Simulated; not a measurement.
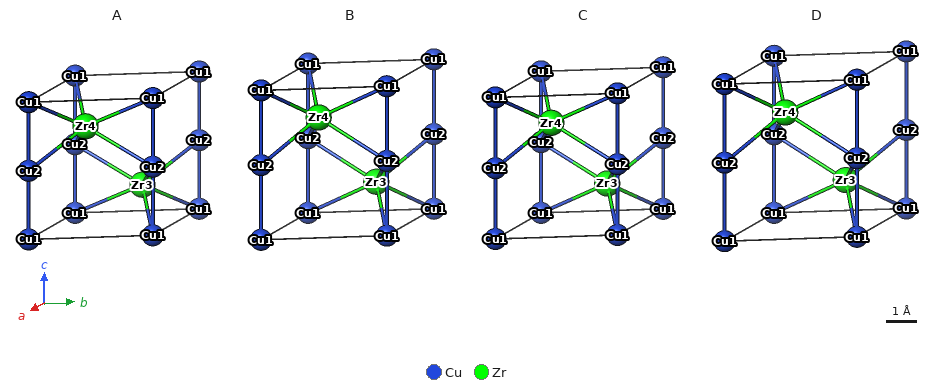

4 geometries from one relaxation of crystalline ZrCu (a generated structure, set up in P6_3/mmc) (coarse preliminary run), in shuffled order. A ball-and-stick model of the cell of the calculation, seen slightly off an axis.

Case: Sn → Zr on all its sites, cell and atoms relaxed.

All numbers below come from DFT PBEsol, scalar-relativistic, plane waves, PAW. (plane-wave cutoff 420 eV; k-point mesh 6 × 6 × 4; occupations gaussian; smearing width 0.1 eV; no spin polarisation; cell and atoms relaxed; force threshold 0.05 eV/Å; at most 60 steps)

Put them in the order of the run, from the start to the converged end.

Answer. D, B, C, A. They are steps 0, 1, 2, 5, at +1.530 eV per cell of the calculation, +0.340 eV per cell of the calculation, +20.7 meV per cell of the calculation relative to the last. Over 4 accepted moves (5 points after the start) the energy falls by 1.530 eV per cell of the calculation. All forces vanish by symmetry, so only the cell relaxes. The pressure goes from −17.43 to 0.02 GPa. The SCF was repeated once at an unchanged geometry on a basis and grid sized afresh for the cell, which shifted the energy by 3.8 meV per cell of the calculation at most. The atoms keep their places relative to the cell (all moves are under 0.005 Å). The volume changes by −23.0 %, with a = b 4.486 → 4.212 Å (−6.1 %), c 5.416 → 4.731 Å (−12.6 %). Among the contacts that change: Zr3–Zr4 3.747 → 3.393 Å, Cu1–Cu2 2.708 → 2.366 Å, Cu1–Zr3 2.922 → 2.704 Å. Bond angles that change, for instance: Cu1–Zr3–Cu1 100.3° → 102.3°. The space group stays P6_3/mmc (No. 194).

The PBEsol cell relaxation behind this (4 atoms in its input) took 24 s on one thread of Arm Neoverse V2, with a peak memory of 0.39 GiB. Launch command: `dft run input.yaml --threads 1 --pin off --max-ram 2560MiB --backend cpu --events-out ev --progress --plain --runs-dir out`. The host was shared, so the time is rough. The program was a development build.
